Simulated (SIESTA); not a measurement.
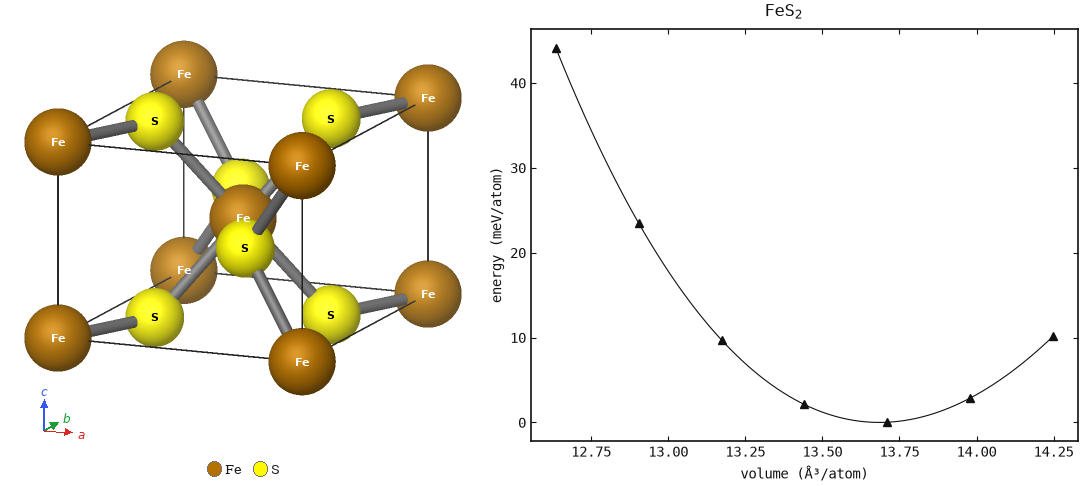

The plot gives the computed energy against volume for FeS₂, space group Pnnm (No. 58). The conventional cell is drawn beside the plot.

Cell as given: a = 4.440 Å, b = 5.390 Å, c = 3.370 Å, α = 90.00°, β = 90.00°, γ = 90.00°; 6 atoms.

Method: DFT in numerical atomic orbitals with pseudopotentials, collinear spins; energies at scaled volumes of the given cell, shape and fractions fixed, counted from the fit's minimum, third-order Birch-Murnaghan fit (SIESTA 5.4.2). Level: PBE, collinear spin.

| setting | value |
| --- | --- |
| k mesh | 4×4×6 |
| occupations | Fermi–Dirac |
| smearing width | 0.05 eV |
| potentials | PseudoDojo 0.4 standard, converted to PSML, two zetas on semicore shells |
| program settings | basis TZP, mesh cutoff 800 Ry |

Give the fitted equation-of-state parameters.

Answer. A third-order Birch–Murnaghan fit gives V0 = 13.69 Å³/atom, B0 = 151 GPa and B′ = 4.6.

Note: short basis over semicore shells; the atomic fractions, and in a volume scan the shape, are frozen while scaling, which makes layered, chain and framework solids too stiff.

The PBE equation of state behind this (6 atoms in its input) needed 32 min of wall time on one thread of Intel Xeon Platinum 8259CL (Skylake/Cascade Lake). The host was shared, so the time is rough.
